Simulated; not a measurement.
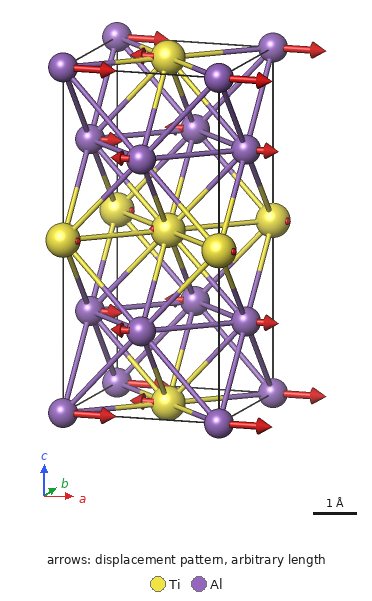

One vibrational mode of solid Ti3Al5 at the zone centre. The red arrows are the displacements of the atoms (eigenvector over the root of the mass), of arbitrary overall length and sign. A ball-and-stick model of the cell of the calculation, seen slightly off an axis.

All numbers below come from an electronic-structure code, DFT r2SCAN, scalar-relativistic, plane waves, PAW.

Input
```yaml
crystal:
  lattice:
    - [3.8982868572, 0.0, 0.0]
    - [0.0, 3.8982868572, 0.0]
    - [0.0, 0.0, 8.3249319435]
  atoms:
    - { symbol: Ti, position: [0.0, 0.0, 0.5] }
    - { symbol: Ti, position: [0.5, 0.5, 0.0] }
    - { symbol: Ti, position: [0.5, 0.5, 0.5] }
    - { symbol: Al, position: [0.0, 0.5, 0.2513308222] }
    - { symbol: Al, position: [0.0, 0.5, 0.7486691778] }
    - { symbol: Al, position: [0.5, 0.0, 0.2513308222] }
    - { symbol: Al, position: [0.5, 0.0, 0.7486691778] }
    - { symbol: Al, position: [0.0, 0.0, 0.0] }
basis:
  ecutwfc: 500
kpoints:
  mp_grid: { grid: [10, 10, 6] }
hamiltonian:
  xc: r2scan
scf:
  occupations: { method: gaussian, width: 0.15 }
output:
  eigenvalues: true
phonons:
  method: fd
  supercell: [1, 1, 1]
  amplitude: 0.02
  eigenvectors: true
  dielectric: false
```

Run as
```bash
dft run input.yaml --threads 2 --pin off --max-ram 5120MiB --backend cpu --events-out ev --progress --plain --runs-dir out
```

### What mode is this, and where does it lie in the spectrum?

This is the E_u mode (doubly degenerate; one member of the set is drawn) at 346 cm⁻¹, the highest optical level, infrared-active by symmetry. All motion is along a; the kinetic energy is shared as Al 74 %, Ti 26 %. In this calculation the crystal has no gap, so free carriers would screen its infrared response.

Time and hardware: the r2SCAN phonon run behind this took 3.7 min on 2 threads of Intel Xeon 6975P-C (Granite Rapids), with a peak memory of 1.4 GiB. The host was shared with other jobs. The program was a development build.
